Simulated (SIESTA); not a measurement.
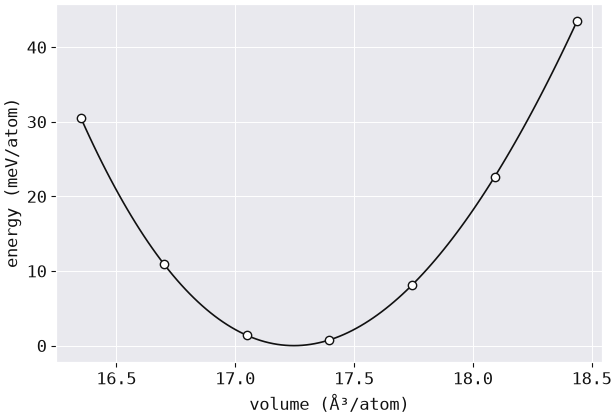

Plotted: energy against volume.

How it was computed, with SIESTA 5.4.2: DFT in numerical atomic orbitals with pseudopotentials, no spin polarisation; energies at scaled volumes of the given cell, shape and fractions fixed, counted from the fit's minimum, third-order Birch-Murnaghan fit. Level: PBEsol.

### For which of these solids was it computed?
A. TaAs, I4_1md (No. 109)
B. ZnS, P6_3mc (No. 186)
C. ZnSe, F-43m (No. 216)

A, TaAs: energy from 0.75 meV/atom to 43.56 meV/atom, V0 17.25 Å³/atom, B0 191 GPa. The others give: ZnS, energy from 0.44 meV/atom to 20.37 meV/atom, V0 19.43 Å³/atom, B0 79.5 GPa; ZnSe, energy from 0.36 meV/atom to 21.62 meV/atom, V0 22.5 Å³/atom, B0 70.4 GPa.

For TaAs, limits of the calculation: mulliken charges of long orbitals; short basis over semicore shells; the atomic fractions, and in a volume scan the shape, are frozen while scaling, which makes layered, chain and framework solids too stiff.

For ZnS, limits of the calculation: short basis over semicore shells; valence orbitals made in semicore potential; the atomic fractions, and in a volume scan the shape, are frozen while scaling, which makes layered, chain and framework solids too stiff.

For ZnSe, limits of the calculation: mulliken charges of long orbitals; short basis over semicore shells; valence orbitals made in semicore potential.

Time and hardware: 3 timed runs behind this (PBEsol equation of state; inputs of 2 to 12 atoms) took 4.1 to 31 min of wall time each, on one thread of various AMD EPYC and Arm Neoverse processors. The hosts were shared with other jobs, which can slow a run.
